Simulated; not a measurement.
**Geometry relaxation of TiSi2 (part 1 of 2)**

The run: geometry relaxation of TiSi2 (slab, 9 atoms in the cell). Method and program: DFT PBE+D3(BJ), scalar-relativistic, plane waves, PAW, no spin polarisation.

The structure derives from an entry of the Crystallography Open Database. The input holds or restrains some coordinates. It belongs to a series of runs on one base structure; here: clean slab, lower half held.

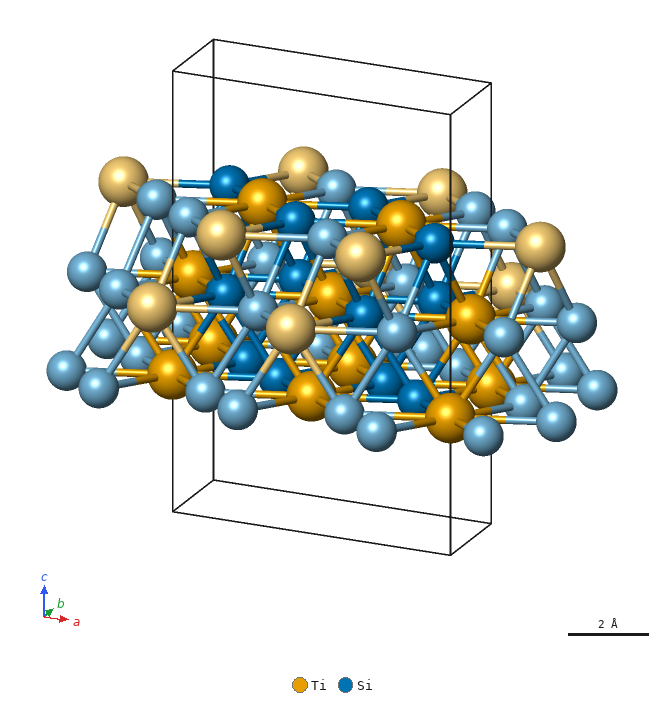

Fig. 1: The input geometry (ball-and-stick view of the 2 × 1 repeat of the cell, with the vacuum cut short, seen slightly off an axis; neighbours outside the cell are drawn fainter). An atom can appear more than once, as a periodic image.

Input file
```yaml
crystal:
  lattice:
    - [4.7035829077, 0.0, 0.0]
    - [-2.3206826651, 4.0912252611, 0.0]
    - [0.0, 0.0, 21.2307305546]
  atoms:
    - { symbol: Ti, position: [0.0, 0.0, 0.4003630482] }
    - { symbol: Si, position: [0.3365450033, 0.6634549967, 0.4003630482] }
    - { symbol: Si, position: [0.6634549967, 0.3365450033, 0.4003630482] }
    - { symbol: Ti, position: [0.0, 0.5, 0.5] }
    - { symbol: Si, position: [0.6634549967, 0.8365450033, 0.5] }
    - { symbol: Si, position: [0.3365450033, 0.1634549967, 0.5] }
    - { symbol: Ti, position: [0.5, 0.5, 0.5996369518] }
    - { symbol: Si, position: [0.8365450033, 0.1634549967, 0.5996369518] }
    - { symbol: Si, position: [0.1634549967, 0.8365450033, 0.5996369518] }
basis:
  ecutwfc: 420
kpoints:
  mp_grid: { grid: [7, 7, 1] }
hamiltonian:
  xc: pbe
  dispersion: d3bj
scf:
  occupations: { method: gaussian, width: 0.1 }
output:
  forces: true
  eigenvalues: true
  write_density: true
  write_potential: true
  elf: true
  volumetric_format: npy
relax:
  adjacent_minimum: "off"
  f_tol: 0.03
  max_steps: 70
  constraints: [{ sites: [0, 1, 2] }]
efield:
  axis: 3
  dipole_correction: true
  ramp_width: 0.04
```

Run on 1 thread of Intel Xeon @ 2.50GHz (Skylake/Cascade Lake), 189 GiB of memory available, shared host.

Launch command:
```bash
dft run input.yaml --threads 1 --pin off --max-ram 2560MiB --backend cpu --events-out ev --progress --plain --runs-dir out
```

Output
```
Engine: dft, x86_64-unknown-linux-gnu
Pseudopotentials: kind: paw
Pseudopotential: Ti, paw, valence charge 12, recommended cutoff 420 eV (normal), Ti.paw
Pseudopotential: Si, paw, valence charge 4, recommended cutoff 420 eV (normal), Si.paw
Functional definition: PBE
  parameter kappa = 0.804
  parameter beta = 0.06672455060314922
  exchange = pbe_x(kappa = kappa, mu = beta*pi^2/3)
  correlation = pbe_c(beta = beta)
Crystal: 9 atoms, lattice volume = 408.552 Å³
Basis set: ecut = 420 eV, 7969 PW (Γ), exchange–correlation on 64×64×288 points (8 copies of the dense FFT grid, shifted against one another)
Bands: 39, of which v1, the nominal top of the filled ones, is band 30 counted from 1 (29 counted from 0)
Symmetry: 2 space group operations
k-points: 25 of 49
Non-local potential: Ti, projectors of the file, l = 0: 3, l = 1: 2, l = 2: 3, l = 3: 1
Non-local potential: Si, projectors of the file, l = 0: 2, l = 1: 2, l = 2: 2
PAW form: soft (Blöchl's): semilocal exchange-correlation on the pseudo side does not see the compensation charge
PAW one-centre angular grid: Ti, 590 points (default); XC on 64 Gauss nodes
PAW one-centre angular grid: Si, 110 points (default); XC on 64 Gauss nodes
Initial density: superposition of atomic densities (neutral atoms: chi_scale 0, normalization atom), corrected by the library's trained network
Initial wavefunctions: pseudopotential atomic-orbital guess
Functional: x = pbe(κ = 0.804, μ = 0.2195149727645171), c = pbe(β = 0.06672455060314922)
SCF iter   1: F=—  HF=-11317.534483 eV  |F-HF|=—  |Δ(HF+E_count)|=         —  Δρ=4.16e-3  dr2=8.57e-2  ethr=1.77e-3  p=0.000 e·Å  D=1.32e-14 V/Å  ΔV_dip=-0.00 eV  dr2_dipole=1.18e-5  V_vac-E_F(+/−)=3.97/3.97 eV  ⟨swp⟩=9.4  Hψ=5248  notcnv=0
efield: sawtooth ramp at fractional position 0.9800 (placed from the atoms, in the widest stretch of the axis that holds none; the zero of the levels goes with the place), width 0.0400; the density the first Hamiltonian is built on has a dipole p = 0.000 e·Å; the dipole correction subtracts the counter field D = 1.32e-14 V/Å, which shifts the + side's vacuum level by -0.00 eV against the − side's; the planar-averaged density in the ramp window peaks in size at 8.7e-6 e/Å³
preconditioner: auto → LDOS  [metal: Δε(μ)=0.035 eV  Ē_g=5.509 eV  σ=0.100 eV  W_gap=0.19  n_scr=66 (ndim 8)  ℏωp=11.0 eV  f_vac=0.598  D(μ)=6.64/eV (n_scr^D=40)  β→1.0]
SCF iter   2: F=—  HF=-11317.539490 eV  |F-HF|=—  |Δ(HF+E_count)|=   5.01e-3  Δρ=2.35e-3  dr2=2.98e-2  ethr=1.43e-4  p=0.000 e·Å  D=1.18e-4 V/Å  ΔV_dip=-0.00 eV  dr2_dipole=1.37e-5  V_vac-E_F(+/−)=3.77/3.78 eV  ⟨swp⟩=3.1  Hψ=2530  notcnv=0  defer=50
SCF iter   3: F=—  HF=-11317.534538 eV  |F-HF|=—  |Δ(HF+E_count)|=   4.95e-3  Δρ=6.04e-4  dr2=2.43e-3  ethr=4.96e-5  p=0.000 e·Å  D=3.61e-5 V/Å  ΔV_dip=-0.00 eV  dr2_dipole=8.97e-7  V_vac-E_F(+/−)=3.79/3.79 eV  ⟨swp⟩=2.0  Hψ=1496  notcnv=0  defer=50
SCF iter   4: F=—  HF=-11317.534519 eV  |F-HF|=—  |Δ(HF+E_count)|=   1.89e-5  Δρ=1.82e-4  dr2=2.23e-4  ethr=4.05e-6  p=0.000 e·Å  D=6.33e-6 V/Å  ΔV_dip=-0.00 eV  dr2_dipole=9.92e-10  V_vac-E_F(+/−)=3.79/3.79 eV  ⟨swp⟩=2.4  Hψ=1667  notcnv=0  defer=23
SCF iter   5: F=—  HF=-11317.534554 eV  |F-HF|=—  |Δ(HF+E_count)|=   3.51e-5  Δρ=4.23e-5  dr2=2.27e-5  ethr=3.72e-7  p=0.000 e·Å  D=1.30e-6 V/Å  ΔV_dip=-0.00 eV  dr2_dipole=1.41e-9  V_vac-E_F(+/−)=3.80/3.80 eV  ⟨swp⟩=2.2  Hψ=1392  notcnv=0  defer=11
SCF iter   6: F=-11317.534559 eV  HF=-11317.534561 eV  |F-HF|=2.29e-6  |Δ(HF+E_count)|=   7.26e-6  Δρ=2.65e-5  dr2=4.16e-6  ethr=3.75e-8  p=0.000 e·Å  D=1.25e-6 V/Å  ΔV_dip=-0.00 eV  dr2_dipole=7.67e-10  V_vac-E_F(+/−)=3.80/3.80 eV  ⟨swp⟩=24.7  Hψ=11515  notcnv=0
SCF 1 converged in 6 iterations: F = -11317.534559 eV  dr2 = 4.16e-6
  greatest PAW one-centre occupation: 0.999 electrons in one spin orbital (limit 2), on the Ti atom at site 3 (counted from 0), in its partial waves of l = 0
relax step   1: F+E_penalty+E_count = -11317.53455879 eV  Δ(F+E_penalty+E_count) = +0.000e0 eV  max|allowed force component| = 4.785e-1 eV/Å  Δτ_max = 0.0000 Å  (6 SCF iters, dr2 threshold 2.25e-5 eV, accepted)
Initial density: handed on by an earlier stage of this run
Initial wavefunctions: those handed on with the density
iter 1 solved again at ethr=1.03e-3 eV; its pass at ethr=3.10e-3 eV (dr2=6.18e-1 eV) is discarded
SCF iter   1: F=—  HF=-11317.623254 eV  |F-HF|=—  |Δ(HF+E_count)|=         —  Δρ=5.00e-3  dr2=7.12e-1  ethr=1.03e-3  p=0.000 e·Å  D=1.72e-6 V/Å  ΔV_dip=-0.00 eV  dr2_dipole=1.40e-1  V_vac-E_F(+/−)=3.77/3.77 eV  ⟨swp⟩=1.0  Hψ=3394  notcnv=0  defer=46
efield: sawtooth ramp at fractional position 0.9800 (handed on by an earlier solve), width 0.0400; the density the first Hamiltonian is built on has a dipole p = 0.000 e·Å; the dipole correction subtracts the counter field D = 1.72e-6 V/Å, which shifts the + side's vacuum level by -0.00 eV against the − side's; the planar-averaged density in the ramp window peaks in size at 1.6e-6 e/Å³
preconditioner: auto → LDOS  [metal: Δε(μ)=0.034 eV  Ē_g=5.456 eV  σ=0.100 eV  W_gap=0.19  n_scr=66 (ndim 8)  ℏωp=11.0 eV  f_vac=0.588  D(μ)=6.97/eV (n_scr^D=40)  β→1.0]
SCF iter   2: F=—  HF=-11317.590954 eV  |F-HF|=—  |Δ(HF+E_count)|=   3.23e-2  Δρ=1.87e-3  dr2=2.97e-2  ethr=1.03e-3  p=-0.001 e·Å  D=-5.58e-4 V/Å  ΔV_dip=0.01 eV  dr2_dipole=3.35e-4  V_vac-E_F(+/−)=3.81/3.80 eV  ⟨swp⟩=2.1  Hψ=1277  notcnv=0  defer=46
SCF iter   3: F=—  HF=-11317.587685 eV  |F-HF|=—  |Δ(HF+E_count)|=   3.27e-3  Δρ=9.78e-4  dr2=9.57e-3  ethr=4.94e-5  p=0.003 e·Å  D=1.16e-3 V/Å  ΔV_dip=-0.02 eV  dr2_dipole=1.31e-4  V_vac-E_F(+/−)=3.75/3.78 eV  ⟨swp⟩=3.2  Hψ=2025  notcnv=0  defer=46
SCF iter   4: F=—  HF=-11317.586076 eV  |F-HF|=—  |Δ(HF+E_count)|=   1.61e-3  Δρ=3.57e-4  dr2=1.91e-3  ethr=1.60e-5  p=0.003 e·Å  D=1.52e-3 V/Å  ΔV_dip=-0.03 eV  dr2_dipole=7.27e-5  V_vac-E_F(+/−)=3.75/3.78 eV  ⟨swp⟩=2.6  Hψ=1615  notcnv=0  defer=47
SCF iter   5: F=—  HF=-11317.585868 eV  |F-HF|=—  |Δ(HF+E_count)|=   2.08e-4  Δρ=1.03e-4  dr2=1.39e-4  ethr=3.18e-6  p=0.004 e·Å  D=1.94e-3 V/Å  ΔV_dip=-0.04 eV  dr2_dipole=4.46e-6  V_vac-E_F(+/−)=3.74/3.79 eV  ⟨swp⟩=2.3  Hψ=1595  notcnv=0  defer=47
SCF iter   6: F=-11317.585850 eV  HF=-11317.585855 eV  |F-HF|=5.29e-6  |Δ(HF+E_count)|=   1.22e-5  Δρ=2.42e-5  dr2=8.93e-6  ethr=2.39e-8  p=0.005 e·Å  D=2.14e-3 V/Å  ΔV_dip=-0.05 eV  dr2_dipole=9.72e-9  V_vac-E_F(+/−)=3.74/3.79 eV  ⟨swp⟩=24.2  Hψ=11380  notcnv=0
SCF 2 converged in 6 iterations: F = -11317.585850 eV  dr2 = 8.93e-6
relax step   2: F+E_penalty+E_count = -11317.58585015 eV  Δ(F+E_penalty+E_count) = -5.129e-2 eV  max|allowed force component| = 9.623e-2 eV/Å  Δτ_max = 0.0965 Å  (6 SCF iters, dr2 threshold 1.43e-5 eV, accepted)
SCF iter   1: F=—  HF=-11317.589598 eV  |F-HF|=—  |Δ(HF+E_count)|=         —  Δρ=1.13e-3  dr2=3.55e-2  ethr=5.17e-4  p=0.005 e·Å  D=2.14e-3 V/Å  ΔV_dip=-0.05 eV  dr2_dipole=8.05e-3  V_vac-E_F(+/−)=3.74/3.79 eV  ⟨swp⟩=2.0  Hψ=1618  notcnv=0  defer=47
efield: sawtooth ramp at fractional position 0.9800 (handed on by an earlier solve), width 0.0400; the density the first Hamiltonian is built on has a dipole p = 0.005 e·Å; the dipole correction subtracts the counter field D = 2.14e-3 V/Å, which shifts the + side's vacuum level by -0.05 eV against the − side's; the planar-averaged density in the ramp window peaks in size at 1.3e-6 e/Å³
preconditioner: auto → LDOS  [metal: Δε(μ)=0.010 eV  Ē_g=5.454 eV  σ=0.100 eV  W_gap=0.06  n_scr=66 (ndim 8)  ℏωp=11.0 eV  f_vac=0.589  D(μ)=6.58/eV (n_scr^D=40)  β→1.0]
SCF iter   2: F=—  HF=-11317.588840 eV  |F-HF|=—  |Δ(HF+E_count)|=   7.58e-4  Δρ=4.33e-4  dr2=2.13e-3  ethr=5.91e-5  p=0.004 e·Å  D=1.76e-3 V/Å  ΔV_dip=-0.04 eV  dr2_dipole=1.47e-4  V_vac-E_F(+/−)=3.75/3.79 eV  ⟨swp⟩=1.0  Hψ=1175  notcnv=0  defer=47
SCF iter   3: F=—  HF=-11317.588622 eV  |F-HF|=—  |Δ(HF+E_count)|=   2.18e-4  Δρ=1.41e-4  dr2=3.56e-4  ethr=3.54e-6  p=0.004 e·Å  D=1.66e-3 V/Å  ΔV_dip=-0.04 eV  dr2_dipole=2.84e-5  V_vac-E_F(+/−)=3.75/3.78 eV  ⟨swp⟩=3.3  Hψ=2090  notcnv=0  defer=47
SCF iter   4: F=—  HF=-11317.588582 eV  |F-HF|=—  |Δ(HF+E_count)|=   3.99e-5  Δρ=3.70e-5  dr2=1.58e-5  ethr=5.93e-7  p=0.004 e·Å  D=1.77e-3 V/Å  ΔV_dip=-0.04 eV  dr2_dipole=1.30e-6  V_vac-E_F(+/−)=3.75/3.79 eV  ⟨swp⟩=2.0  Hψ=1238  notcnv=0  defer=47
SCF iter   5: F=—  HF=-11317.588738 eV  |F-HF|=—  |Δ(HF+E_count)|=   1.56e-4  Δρ=1.13e-5  dr2=7.71e-7  ethr=2.64e-8  p=0.004 e·Å  D=1.80e-3 V/Å  ΔV_dip=-0.04 eV  dr2_dipole=1.70e-9  V_vac-E_F(+/−)=3.75/3.79 eV  ⟨swp⟩=2.0  Hψ=1376  notcnv=0  defer=47
SCF iter   6: F=—  HF=-11317.588739 eV  |F-HF|=—  |Δ(HF+E_count)|=   9.26e-7  Δρ=3.61e-6  dr2=1.33e-7  ethr=1.67e-10  p=0.004 e·Å  D=1.84e-3 V/Å  ΔV_dip=-0.04 eV  dr2_dipole=1.48e-8  V_vac-E_F(+/−)=3.75/3.79 eV  ⟨swp⟩=22.0  Hψ=9458  notcnv=0
SCF iter   7: F=-11317.588739 eV  HF=-11317.588739 eV  |F-HF|=1.84e-8  |Δ(HF+E_count)|=   4.51e-8  Δρ=1.20e-6  dr2=1.50e-8  ethr=1.67e-10  p=0.004 e·Å  D=1.85e-3 V/Å  ΔV_dip=-0.04 eV  dr2_dipole=8.15e-10  V_vac-E_F(+/−)=3.75/3.79 eV  ⟨swp⟩=11.1  Hψ=7172  notcnv=0
SCF 3 converged in 7 iterations: F = -11317.588739 eV  dr2 = 1.50e-8
relax step   3: F+E_penalty+E_count = -11317.58873916 eV  Δ(F+E_penalty+E_count) = -2.889e-3 eV  max|allowed force component| = 3.020e-2 eV/Å  Δτ_max = 0.0175 Å  (7 SCF iters, accepted)
SCF iter   1: F=—  HF=-11317.589062 eV  |F-HF|=—  |Δ(HF+E_count)|=         —  Δρ=2.17e-4  dr2=6.33e-4  ethr=4.78e-5  p=0.004 e·Å  D=1.85e-3 V/Å  ΔV_dip=-0.04 eV  dr2_dipole=1.23e-4  V_vac-E_F(+/−)=3.75/3.79 eV  ⟨swp⟩=1.6  Hψ=1450  notcnv=0
efield: sawtooth ramp at fractional position 0.9800 (handed on by an earlier solve), width 0.0400; the density the first Hamiltonian is built on has a dipole p = 0.004 e·Å; the dipole correction subtracts the counter field D = 1.85e-3 V/Å, which shifts the + side's vacuum level by -0.04 eV against the − side's; the planar-averaged density in the ramp window peaks in size at 1.3e-6 e/Å³
preconditioner: auto → LDOS  [metal: Δε(μ)=0.023 eV  Ē_g=5.461 eV  σ=0.100 eV  W_gap=0.13  n_scr=66 (ndim 8)  ℏωp=11.0 eV  f_vac=0.589  D(μ)=6.45/eV (n_scr^D=40)  β→1.0]
SCF iter   2: F=—  HF=-11317.589065 eV  |F-HF|=—  |Δ(HF+E_count)|=   3.23e-6  Δρ=1.58e-4  dr2=1.99e-4  ethr=1.06e-6  p=0.005 e·Å  D=2.23e-3 V/Å  ΔV_dip=-0.05 eV  dr2_dipole=7.96e-9  V_vac-E_F(+/−)=3.74/3.79 eV  ⟨swp⟩=3.1  Hψ=2070  notcnv=0
SCF iter   3: F=—  HF=-11317.589031 eV  |F-HF|=—  |Δ(HF+E_count)|=   3.42e-5  Δρ=3.31e-5  dr2=1.17e-5  ethr=3.31e-7  p=0.005 e·Å  D=2.16e-3 V/Å  ΔV_dip=-0.05 eV  dr2_dipole=1.69e-7  V_vac-E_F(+/−)=3.74/3.79 eV  ⟨swp⟩=2.1  Hψ=1405  notcnv=0
SCF iter   4: F=—  HF=-11317.589188 eV  |F-HF|=—  |Δ(HF+E_count)|=   1.57e-4  Δρ=8.57e-6  dr2=6.45e-7  ethr=1.95e-8  p=0.005 e·Å  D=2.19e-3 V/Å  ΔV_dip=-0.05 eV  dr2_dipole=5.91e-8  V_vac-E_F(+/−)=3.74/3.79 eV  ⟨swp⟩=2.1  Hψ=1381  notcnv=0
SCF iter   5: F=-11317.589188 eV  HF=-11317.589188 eV  |F-HF|=6.40e-8  |Δ(HF+E_count)|=   2.31e-7  Δρ=3.24e-6  dr2=9.68e-8  ethr=1.67e-10  p=0.005 e·Å  D=2.19e-3 V/Å  ΔV_dip=-0.05 eV  dr2_dipole=2.55e-9  V_vac-E_F(+/−)=3.74/3.79 eV  ⟨swp⟩=19.4  Hψ=9171  notcnv=0
SCF 4 converged in 5 iterations: F = -11317.589188 eV  dr2 = 9.68e-8
relax step   4: F+E_penalty+E_count = -11317.58918827 eV  Δ(F+E_penalty+E_count) = -4.491e-4 eV  max|allowed force component| = 1.417e-2 eV/Å  Δτ_max = 0.0047 Å  (5 SCF iters, accepted)
```

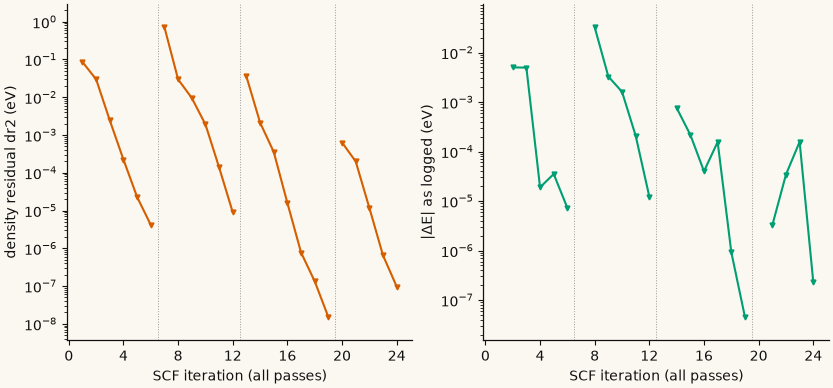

Fig. 2: Convergence of the self-consistent field: density residual dr2 and size of the energy change against the SCF iteration. The dotted lines part the SCF passes of the relaxation: geometry steps, rejected trials and re-solves on a re-selected basis. The passes take 6, 6, 7 and 5 iterations.

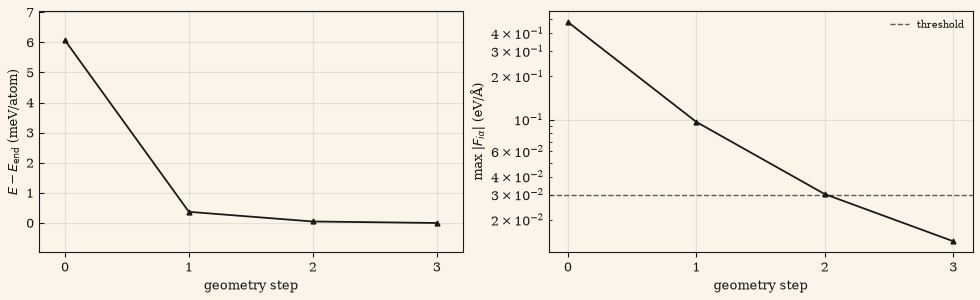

Fig. 3: Progress of the restrained relaxation, step by step (the first geometry is step 0 here and step 1 in the log).
